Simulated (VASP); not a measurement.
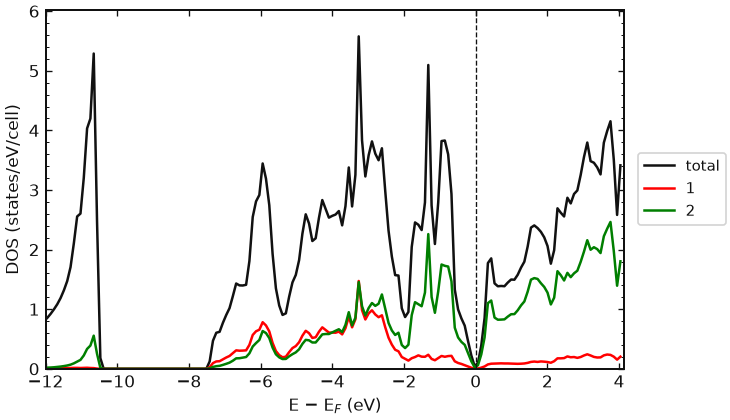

Density of states. Energies are counted from the Fermi level. The partial curves are projected inside the PAW spheres; the rest of the total lies in parts that aren't drawn and between the spheres.

The material is TaP, space group I4_1md (No. 109), 4 atoms in the primitive cell; a = 3.312 Å, c = 11.278 Å (tetragonal axes).

Computed with VASP 6.6.1: PBE, VASP PAW PBE potentials, release 64 (Ta_pv, P), no spin polarisation, no spin-orbit coupling, 16×16×16 k mesh in the self-consistent step, 520 eV cutoff, Methfessel-Paxton smearing of 0.1 eV.

The numbered curves are projections. Which is which? The candidates: P p, Ta d.

Answer. 1 is P p; 2 is Ta d.

Metal or insulator, and how many states lie at the Fermi level?

Answer. It is a metal. The density of states is about 0.11 per eV and cell at the Fermi level (mean within 0.1 eV) and changes fast nearby: within 0.3 eV it runs from 0.044 to 1.4 per eV and cell.

The density of states was taken on a 24×24×24 mesh with the tetrahedron method. Spin-orbit coupling is left out, which matters for Ta. The cell was derived from a database entry in an earlier step, so it needn't be the measured one.

Run time: the VASP run behind this (4 atoms in its input) took 44 min of wall time on 2 MPI ranks of Intel Xeon Platinum 8175M (Skylake/Cascade Lake). Launch command: `mpirun -np 2 vasp_std > vasp.out`. The host was shared with other jobs, which can slow a run.
